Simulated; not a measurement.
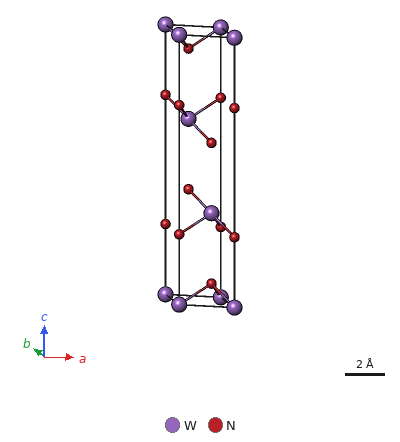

The input geometry (ball-and-stick view of the cell 3 times as large as that of the calculation, set on its symmetry axes, seen slightly off an axis). Near neighbours in the crystal (not all of them lie inside the picture): W has 6 N at 2.02 Å; N has 3 W at 2.02 Å.

**Geometry relaxation, with input and output: WN2**

The run: geometry relaxation of WN2 (R-3m, 3 atoms in the cell). Method and program: DFT PBE+D3(BJ), scalar-relativistic, plane waves, PAW, no spin polarisation.

The structure derives from an entry of the Crystallography Open Database.

### What the program printed
```
basis.fft_grid_basis auto: the FFT boxes are laid along the combinations [[1, -1, 0], [0, 1, 0], [0, -1, 1]] of the cell's own vectors, 3.004, 5.080 and 3.004 Å long. The dense box has 24×36×24 points. Along the cell's own vectors, as sized, it would have 36×36×36, 2.25 times as many. Of the 12 symmetry operations that the crystal satisfies within crystal.symmetry.tolerance (time reversal apart; of a slab, those that keep its plane) the dense box along the cell's own vectors carries 12, and the one as laid loses 8 of those. basis.fft_grid_basis: typed keeps the cell's own vectors: state it where this run's energies or levels are differenced outside the engine with another run's, or held beside a run that keeps those vectors. Those combinations have planes normal to reciprocal vector 3, as the cell's own vectors have. Each planar average written beside output.write_density, output.write_potential has a row for each plane of the box: 24. The volumetric files lie along those combinations, not along the cell's own vectors: a cube or XSF file states them, and fields.json those of NumPy files.
Engine: dft, aarch64-unknown-linux-gnu
Pseudopotentials: kind: paw
Pseudopotential: W, paw, valence charge 14, recommended cutoff 420 eV (normal), W.paw
Pseudopotential: N, paw, valence charge 5, recommended cutoff 420 eV (normal), N.paw
Functional definition: PBE
  parameter kappa = 0.804
  parameter beta = 0.06672455060314922
  exchange = pbe_x(kappa = kappa, mu = beta*pi^2/3)
  correlation = pbe_c(beta = beta)
Crystal: 3 atoms, lattice volume = 37.318 Å³
Basis set: ecut = 420 eV, 693 PW (Γ), FFT grids on a1−a2, a2, −a2+a3, exchange–correlation on 48×72×48 points (8 copies of the dense FFT grid, shifted against one another)
Bands: 16, of which v1, the nominal top of the filled ones, is band 12 counted from 1 (11 counted from 0)
Symmetry: 12 space group operations
Space group: R-3m (ITA 166), of the structure as read, at distance tolerance 3.3e-5 Å
k-points: 189 of 1728
Non-local potential: W, projectors of the file, l = 0: 3, l = 1: 2, l = 2: 2, l = 3: 1
Non-local potential: N, projectors of the file, l = 0: 2, l = 1: 2, l = 2: 1
PAW form: soft (Blöchl's): semilocal exchange-correlation on the pseudo side does not see the compensation charge
PAW one-centre angular grid: W, 590 points (default); XC on 64 Gauss nodes
PAW one-centre angular grid: N, 110 points (default); XC on 64 Gauss nodes
Initial density: superposition of atomic densities (neutral atoms: chi_scale 0, normalization atom), corrected by the library's trained network
Initial wavefunctions: pseudopotential atomic-orbital guess
Functional: x = pbe(κ = 0.804, μ = 0.2195149727645171), c = pbe(β = 0.06672455060314922)
SCF iter   1: F=—  HF=-11153.159507 eV  |F-HF|=—  |Δ(HF+E_count)|=         —  Δρ=1.04e-2  dr2=4.81e-2  ethr=1.77e-3  ⟨swp⟩=6.2  Hψ=17244  notcnv=0
preconditioner: auto → none  [insulator: Δε(μ)=0.269 eV  Ē_g=9.814 eV  σ=0.010 eV  W_gap=1.00  n_scr=8 (ndim 8)  ℏωp=24.3 eV  f_vac=0.066  D(μ)=0.00/eV (n_scr^D=0)  ε∞_Penn≈7.1]
SCF iter   2: F=—  HF=-11153.161760 eV  |F-HF|=—  |Δ(HF+E_count)|=   2.25e-3  Δρ=1.24e-2  dr2=7.98e-2  ethr=2.01e-4  ⟨swp⟩=3.0  Hψ=6755  notcnv=0
preconditioner: auto → LDOS  [metal: Δε(μ)=0.004 eV  Ē_g=9.705 eV  σ=0.010 eV  W_gap=0.21  n_scr=8 (ndim 8)  ℏωp=24.3 eV  f_vac=0.062  D(μ)=1.97/eV (n_scr^D=22)  β→1.0]
SCF iter   3: F=—  HF=-11153.149687 eV  |F-HF|=—  |Δ(HF+E_count)|=   1.21e-2  Δρ=1.72e-3  dr2=5.48e-4  ethr=2.01e-4  ⟨swp⟩=2.0  Hψ=4718  notcnv=0
SCF iter   4: F=—  HF=-11153.149828 eV  |F-HF|=—  |Δ(HF+E_count)|=   1.42e-4  Δρ=3.59e-4  dr2=3.63e-5  ethr=2.28e-6  ⟨swp⟩=2.0  Hψ=5173  notcnv=0
SCF iter   5: F=—  HF=-11153.149851 eV  |F-HF|=—  |Δ(HF+E_count)|=   2.24e-5  Δρ=1.00e-4  dr2=1.94e-6  ethr=1.51e-7  ⟨swp⟩=2.0  Hψ=4528  notcnv=0
SCF iter   6: F=-11153.149852 eV  HF=-11153.149852 eV  |F-HF|=1.31e-8  |Δ(HF+E_count)|=   1.03e-6  Δρ=1.69e-5  dr2=7.92e-8  ethr=4.17e-10  ⟨swp⟩=9.2  Hψ=23260  notcnv=0
SCF 1 converged in 6 iterations: F = -11153.149852 eV  dr2 = 7.92e-8
  greatest PAW one-centre occupation: 1.000 electrons in one spin orbital (limit 2), on the W atom at site 0 (counted from 0), in its partial waves of l = 0
relax step   1: F+E_penalty+E_count = -11153.14985169 eV  Δ(F+E_penalty+E_count) = +0.000e0 eV  max|allowed force component| = 2.781e-5 eV/Å  Δτ_max = 0.0000 Å  P = +0.067 GPa  Ω = 37.318 Å³  (6 SCF iters, dr2 threshold 1.00e-7 eV, accepted)
Crystal: 3 atoms, lattice volume = 37.140 Å³
Initial density: handed on by an earlier stage of this run
Initial wavefunctions: those handed on with the density
iter 1 solved again at ethr=3.93e-6 eV; its pass at ethr=3.10e-3 eV (dr2=9.44e-4 eV) is discarded
SCF iter   1: F=—  HF=-11153.150763 eV  |F-HF|=—  |Δ(HF+E_count)|=         —  Δρ=1.25e-3  dr2=7.52e-4  ethr=3.93e-6  ⟨swp⟩=2.1  Hψ=22733  notcnv=0
preconditioner: auto → none  [insulator: Δε(μ)=0.146 eV  Ē_g=9.768 eV  σ=0.010 eV  W_gap=1.00  n_scr=8 (ndim 8)  ℏωp=24.4 eV  f_vac=0.059  D(μ)=0.00/eV (n_scr^D=0)  ε∞_Penn≈7.2]
SCF iter   2: F=—  HF=-11153.150924 eV  |F-HF|=—  |Δ(HF+E_count)|=   1.61e-4  Δρ=1.72e-3  dr2=1.52e-3  ethr=3.13e-6  ⟨swp⟩=2.0  Hψ=5281  notcnv=0
SCF iter   3: F=—  HF=-11153.150668 eV  |F-HF|=—  |Δ(HF+E_count)|=   2.56e-4  Δρ=5.15e-4  dr2=9.63e-5  ethr=3.13e-6  ⟨swp⟩=2.0  Hψ=4683  notcnv=0
SCF iter   4: F=—  HF=-11153.150668 eV  |F-HF|=—  |Δ(HF+E_count)|=   6.61e-7  Δρ=4.37e-5  dr2=3.33e-7  ethr=4.01e-7  ⟨swp⟩=2.7  Hψ=4858  notcnv=0
SCF iter   5: F=-11153.150669 eV  HF=-11153.150669 eV  |F-HF|=3.30e-9  |Δ(HF+E_count)|=   1.95e-7  Δρ=8.30e-6  dr2=2.52e-8  ethr=1.09e-9  ⟨swp⟩=11.9  Hψ=24589  notcnv=0
SCF 2 converged in 5 iterations: F = -11153.150669 eV  dr2 = 2.52e-8
relax step   2: F+E_penalty+E_count = -11153.15066857 eV  Δ(F+E_penalty+E_count) = -8.169e-4 eV  max|allowed force component| = 2.345e-3 eV/Å  Δτ_max = 0.0051 Å  P = -0.093 GPa  Ω = 37.140 Å³  energy of the carried Pulay correction = +5.436e-4 eV  (5 SCF iters, dr2 threshold 2.60e-7 eV, accepted)
Crystal: 3 atoms, lattice volume = 37.121 Å³
iter 1 solved again at ethr=6.71e-9 eV; its pass at ethr=3.10e-3 eV (dr2=1.61e-6 eV) is discarded
SCF iter   1: F=—  HF=-11153.150728 eV  |F-HF|=—  |Δ(HF+E_count)|=         —  Δρ=6.19e-5  dr2=1.02e-6  ethr=6.71e-9  ⟨swp⟩=3.3  Hψ=22251  notcnv=0
preconditioner: auto → none  [insulator: Δε(μ)=0.132 eV  Ē_g=9.766 eV  σ=0.010 eV  W_gap=1.00  n_scr=8 (ndim 8)  ℏωp=24.4 eV  f_vac=0.060  D(μ)=0.00/eV (n_scr^D=0)  ε∞_Penn≈7.2]
SCF iter   2: F=—  HF=-11153.150737 eV  |F-HF|=—  |Δ(HF+E_count)|=   9.28e-6  Δρ=3.67e-5  dr2=4.67e-7  ethr=4.26e-9  ⟨swp⟩=2.0  Hψ=4525  notcnv=0
SCF iter   3: F=—  HF=-11153.150737 eV  |F-HF|=—  |Δ(HF+E_count)|=   1.81e-8  Δρ=3.06e-5  dr2=4.33e-7  ethr=1.95e-9  ⟨swp⟩=2.0  Hψ=4490  notcnv=0
SCF iter   4: F=-11153.150737 eV  HF=-11153.150737 eV  |F-HF|=2.64e-9  |Δ(HF+E_count)|=   5.90e-8  Δρ=8.17e-6  dr2=7.89e-9  ethr=1.82e-10  ⟨swp⟩=8.4  Hψ=21171  notcnv=0
SCF 3 converged in 4 iterations: F = -11153.150737 eV  dr2 = 7.89e-9
relax step   3: F+E_penalty+E_count = -11153.15073707 eV  Δ(F+E_penalty+E_count) = -6.850e-5 eV  max|allowed force component| = 3.442e-3 eV/Å  Δτ_max = 0.0004 Å  P = +0.011 GPa  Ω = 37.121 Å³  energy of the carried Pulay correction = +6.077e-4 eV  (4 SCF iters, dr2 threshold 4.37e-8 eV, accepted)
Initial wavefunctions: pseudopotential atomic-orbital guess (no wavefunctions were taken with the density)
iter 1 solved again at ethr=1.10e-7 eV; its pass at ethr=3.10e-3 eV (dr2=2.64e-5 eV) is discarded
SCF iter   1: F=—  HF=-11153.150156 eV  |F-HF|=—  |Δ(HF+E_count)|=         —  Δρ=4.31e-5  dr2=1.07e-7  ethr=1.10e-7  ⟨swp⟩=3.7  Hψ=26485  notcnv=0
SCF iter   2: F=—  HF=-11153.150165 eV  |F-HF|=—  |Δ(HF+E_count)|=   8.47e-6  Δρ=2.35e-5  dr2=9.79e-8  ethr=4.44e-10  ⟨swp⟩=3.0  Hψ=5853  notcnv=0
SCF iter   3: F=—  HF=-11153.150165 eV  |F-HF|=—  |Δ(HF+E_count)|=   4.18e-8  Δρ=1.66e-5  dr2=7.00e-8  ethr=4.08e-10  ⟨swp⟩=2.0  Hψ=4437  notcnv=0
SCF iter   4: F=—  HF=-11153.150165 eV  |F-HF|=—  |Δ(HF+E_count)|=   1.56e-8  Δρ=2.52e-6  dr2=4.14e-10  ethr=2.92e-10  ⟨swp⟩=2.6  Hψ=4456  notcnv=0
SCF iter   5: F=-11153.150165 eV  HF=-11153.150165 eV  |F-HF|=2.73e-11  |Δ(HF+E_count)|=   1.37e-9  Δρ=5.58e-7  dr2=3.28e-11  ethr=1.00e-12  ⟨swp⟩=8.0  Hψ=16521  notcnv=0
SCF 4 converged in 5 iterations: F = -11153.150165 eV  dr2 = 3.28e-11
relax step   4: F+E_penalty+E_count = -11153.15016474 eV  Δ(F+E_penalty+E_count) = +5.723e-4 eV  max|allowed force component| = 3.318e-3 eV/Å  Δτ_max = 0.0000 Å  P = -0.013 GPa  Ω = 37.121 Å³  stress off target by 6.75e-2 GPa  SCF on the basis re-selected at this cell (its energy is not comparable with the rows above)  (5 SCF iters)
```

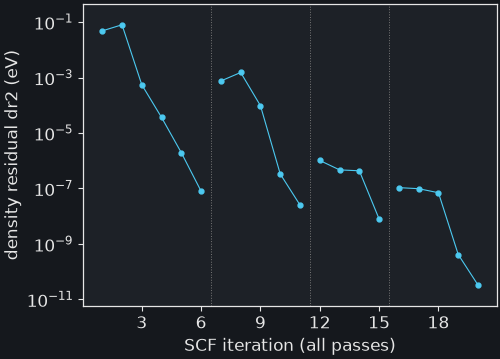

Convergence of the self-consistent field: density residual dr2 against the SCF iteration. The dotted lines part the SCF passes of the relaxation: geometry steps, rejected trials and re-solves on a re-selected basis. The passes take 6, 5, 4 and 5 iterations.

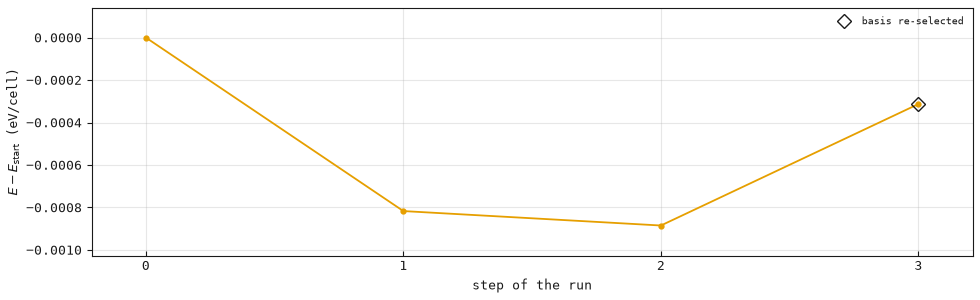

Progress of the relaxation, step by step (the first geometry is step 0 here and step 1 in the log).

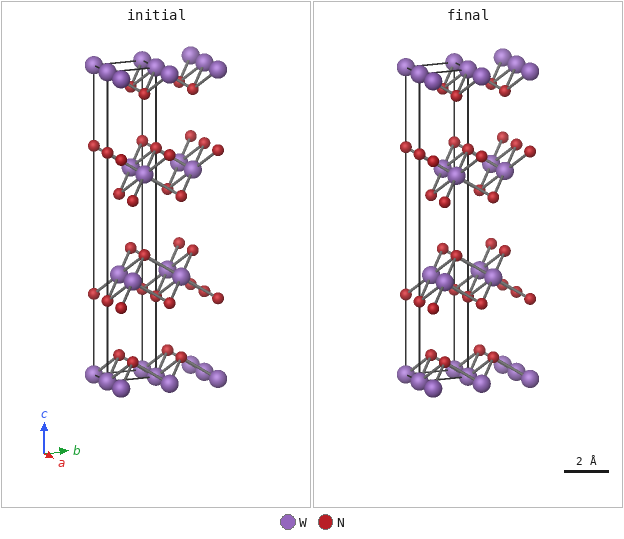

Before (left) and after (right) the relaxation, at one scale (ball-and-stick view of the cell 3 times as large as that of the calculation, set on its symmetry axes, repeated 2 × 2 × 1, seen slightly off an axis). The largest moves relative to the cell, 0.005 Å, are those of N2 and N3. W stays in place. The volume changes by −0.5 %, with a = b 3.004 → 3.006 Å (+0.1 %), c 14.326 → 14.233 Å (−0.6 %). The space group stays R-3m (No. 166). The energy falls by 0.9 meV per cell of the calculation in 2 geometry steps. The pressure goes from 0.07 to −0.01 GPa. A last SCF at the same geometry on a re-selected plane-wave basis shifts the energy by +0.6 meV per cell of the calculation. (Atoms are counted from 1 in the order of the input.)

```
basis re-selected at this cell: Δ(F+E_penalty+E_count) = +5.723e-4 eV, ΔP = -0.024 GPa vs the last step (what re-selecting the basis moved, of the pressure what is left beyond the Pulay correction that the steps carried, after the strain that the cell walked since its last selection, with what the two solves' SCF thresholds leave and, on support functions, any second-order correction that the steps lacked; it is no measure of the basis error at this ecutwfc). This SCF's stress stands 6.75e-2 GPa from its target on what of the cell is left free (relax.cell.stress_tol is 1.00e-1 GPa) and its largest allowed force component is 3.32e-3 eV/Å (relax.f_tol is 2.00e-2 eV/Å): within both
SCF converged after 5 iterations
Free energy (F): -11153.150165 eV
Harris-Foulkes:  -11153.150165 eV  (|F-HF|=2.73e-11)
Internal energy: -11153.150165 eV  (E = F + TS)
E sigma→0 (E₀):  -11153.150165 eV
Fermi energy:    11.448656 eV
--- Per-component energies (eV) ---
  E_band       = -214.769173
  E_kinetic    = 707.464436
  E_local      = -1743.977941  (includes V_loc(G=0)·N_el)
  E_nonlocal   = 89.781047
  E_hartree    = 641.306039
  E_xc         = -385.734098
  E_vxc        = -389.510196  (∫ρ·V_xc dr)
  E_paw        = -8815.343999  (= ΣΔE_a)
  E_vpaw       = -161.138686  (= ΣTr[D̂ρ^β])
  E_aug_tail   = 0.000101  (compensation charges beyond the density's cutoff)
  E_ewald      = -1645.880355
  E_disp       = -0.765395  (pairwise vdW)
  E_smearing   = -0.000000  (= −TS)
  E_closure    = -0.000000  (closes the sum)
  Σ components = -11153.150165   (vs F -11153.150165, Δ=0.00e0)
--- Forces (eV/Å), atoms counted from 1 ---
  atom   1  W      0.00000000     0.00000000     0.00000000
  atom   2  N     -0.00000000    -0.00000000     0.00331812
  atom   3  N      0.00000000     0.00000000    -0.00331812
  max |Σ_I F_I| component: 4.34e-19 eV/Å
--- Stress (GPa, compression-positive) ---
        0.014920       0.000000      -0.000000
        0.000000       0.014920       0.000000
       -0.000000       0.000000      -0.067519
  P = ⅓ Tr σ = -0.0126 GPa (-0.126 kbar)
--- Band table (eV; the first three rows and the last of 189) ---
  k-point 0: bands = ["-63.8498", "-28.0427", "-27.8453", "-27.8453", "-5.1224", "-1.3500", "4.9639", "5.3984", "5.3984", "11.0626", "11.1092", "11.1092", "11.5142", "11.5142", "14.7306", "18.9390"]
  k-point 1: bands = ["-63.8472", "-28.0350", "-27.8917", "-27.8554", "-4.9557", "-1.5018", "5.1050", "5.4792", "5.5246", "10.0925", "10.3879", "11.1372", "12.1902", "12.2922", "14.7577", "18.7686"]
  k-point 2: bands = ["-63.8399", "-28.0201", "-28.0104", "-27.8828", "-4.4966", "-1.8701", "5.3442", "5.8526", "5.8579", "8.7674", "9.6830", "11.2338", "12.6604", "13.1462", "14.8233", "18.1129"]
  k-point 188: bands = ["-63.8498", "-28.0440", "-27.8454", "-27.8454", "-4.9500", "-1.7668", "5.4231", "5.4231", "6.1983", "9.2429", "11.0178", "11.0178", "11.5376", "11.5376", "14.7982", "19.3410"]
--- Relaxed structure (3 steps of the walk, 3 accepted, 1 SCFs on fresh bases) ---
  F+E_penalty+E_count = -11153.15016474 eV   max|allowed force component| = 3.318e-3 eV/Å   (the final SCF, on the basis selected at the relaxed cell)
  cell:  # Å, volume = 37.1205 Å³
    - [1.5028540969232345, 0.8676732173948021, 4.744495810540621]
    - [-1.5028540969232345, 0.8676732173948021, 4.744495810540621]
    - [6.187106370849902e-33, -1.7353464348392817, 4.744495810531536]
  atoms:
    - { symbol: W, position: [6.30683799410446e-20, 6.306837994104467e-20, 6.306837993922644e-20] }
    - { symbol: N, position: [0.2602057030208363, 0.2602057030208363, 0.2602057030208363] }
    - { symbol: N, position: [0.7397942969791638, 0.7397942969791638, 0.7397942969791639] }
```

### Trajectory as extended XYZ (Å, eV, eV/Å), 4 frames, from step=1 to step=4
```
3
Lattice="1.5020 0.8672 4.7752 -1.5020 0.8672 4.7752 0.0000 -1.7343 4.7752" Properties=species:S:1:pos:R:3:forces:R:3 step=1 energy=-11153.14985 pressure_GPa=0.07
W     0.0000    0.0000    0.0000    0.0000   0.0000   0.0000
N     0.0000    0.0000    3.7332    0.0000   0.0000   0.0000
N     0.0000    0.0000   10.5926    0.0000   0.0000   0.0000
3
Lattice="1.5033 0.8679 4.7443 -1.5033 0.8679 4.7443 0.0000 -1.7358 4.7443" Properties=species:S:1:pos:R:3:forces:R:3 step=2 energy=-11153.15067 pressure_GPa=-0.09
W     0.0000    0.0000    0.0000    0.0000   0.0000   0.0000
N     0.0000    0.0000    3.7040    0.0000   0.0000   0.0023
N     0.0000    0.0000   10.5291    0.0000   0.0000  -0.0023
3
Lattice="1.5029 0.8677 4.7445 -1.5029 0.8677 4.7445 0.0000 -1.7353 4.7445" Properties=species:S:1:pos:R:3:forces:R:3 step=3 energy=-11153.15074 pressure_GPa=0.01
W     0.0000    0.0000    0.0000    0.0000   0.0000   0.0000
N     0.0000    0.0000    3.7036    0.0000   0.0000   0.0034
N     0.0000    0.0000   10.5299    0.0000   0.0000  -0.0034
3
Lattice="1.5029 0.8677 4.7445 -1.5029 0.8677 4.7445 0.0000 -1.7353 4.7445" Properties=species:S:1:pos:R:3:forces:R:3 step=4 energy=-11153.15016 pressure_GPa=-0.01
W     0.0000    0.0000    0.0000    0.0000   0.0000   0.0000
N     0.0000    0.0000    3.7036    0.0000   0.0000   0.0033
N     0.0000    0.0000   10.5299    0.0000   0.0000  -0.0033
```

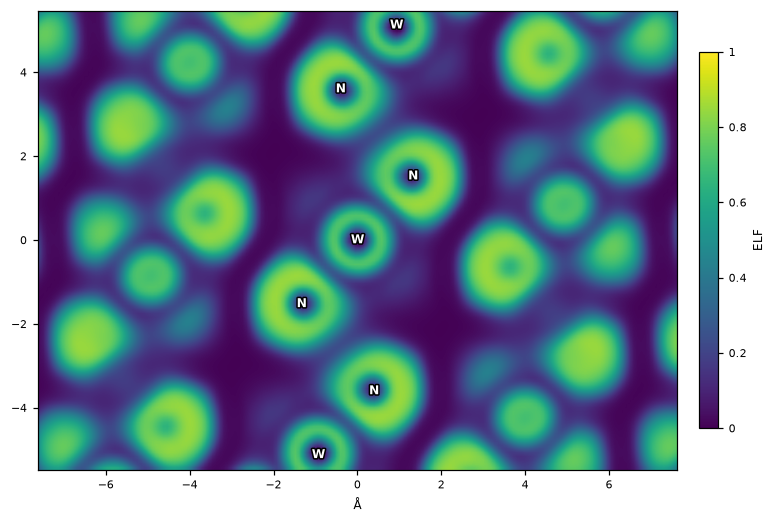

ELF on the (111) plane of the conventional cell. W–N (2.02 Å): the ELF peaks at about 0.80 in the valence shell of N, 0.6 Å from its nucleus, and drops to about 0.25 between the two atoms. The strong features right at W lie inside the PAW spheres (semicore, d or f shells) and say nothing about bonding. The plotted fields are those of the smooth pseudo-waves, so they aren't physical inside the PAW spheres.

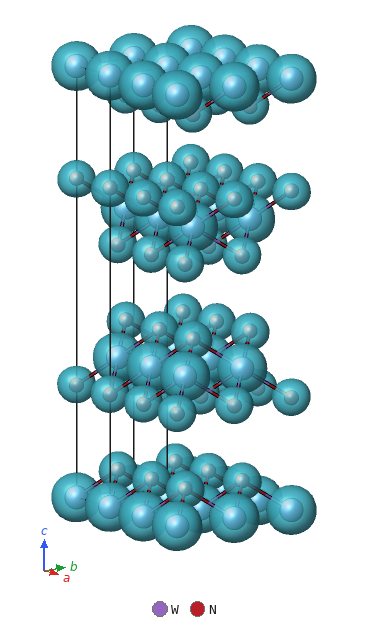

Isosurface of the valence charge density (pseudo) at 1.5 e/Å³ (cyan), seen slightly off an axis. Sticks mark near contacts. The outline is the cell set on symmetry axes. At this value the density breaks into separate islands; it holds about 55 % of the electrons treated as valence (semicore included). It is pinched off along the W–N (2.02 Å) contacts. On the grid the lowest density along these lines, outside the cores, is 0.89 e/Å³ (W–N, 2.02 Å).

This output came from the following input.

### The input
```yaml
crystal:
  lattice:
    - [1.5019858352, 0.8671719262, 4.7752498228]
    - [-1.5019858352, 0.8671719262, 4.7752498228]
    - [0.0, -1.7343438525, 4.7752498228]
  atoms:
    - { symbol: W, position: [0.0, 0.0, 0.0] }
    - { symbol: "N", position: [0.2605903628, 0.2605903628, 0.2605903628] }
    - { symbol: "N", position: [0.7394096372, 0.7394096372, 0.7394096372] }
basis:
  ecutwfc: 420
kpoints:
  mp_grid: { grid: [12, 12, 12] }
hamiltonian:
  xc: pbe
  dispersion: d3bj
scf:
  occupations: { method: gaussian, width: 0.01 }
output:
  forces: true
  stress: true
  eigenvalues: true
  write_density: true
  write_potential: true
  elf: true
  volumetric_format: npy
relax:
  adjacent_minimum: "off"
  f_tol: 0.02
  max_steps: 70
  cell: { stress_tol: 0.1 }
```

Run as:
```bash
dft run input.yaml --threads 2 --pin off --max-ram 5120MiB --backend cpu --events-out ev --progress --plain --runs-dir out
```

### Key numbers

| quantity | value |
| --- | --- |
| outcome | converged |
| space group (tolerance 0.01 Å) | R-3m (166) |
| electrons treated | 24 |
| free energy | −11153.1502 eV |
| Fermi energy | 11.449 eV |
| gap on the k-point mesh | 0.13 eV |
| pressure | −0.01 GPa |
| final volume | 37.12 Å³ |
| largest force (length of the vector) at the end | 0.003 eV/Å |
| final cell | a = 5.052 Å, b = 5.052 Å, c = 5.052 Å, α = 34.61°, β = 34.61°, γ = 34.61° |
| hardware | 2 threads of Arm Neoverse V2, 24 GiB of memory available, shared host |
| wall time | 12 s (CPU time 23 s) |
| peak memory | 0.41 GiB |

### Notes

Spin–orbit coupling is left out, which matters for W.
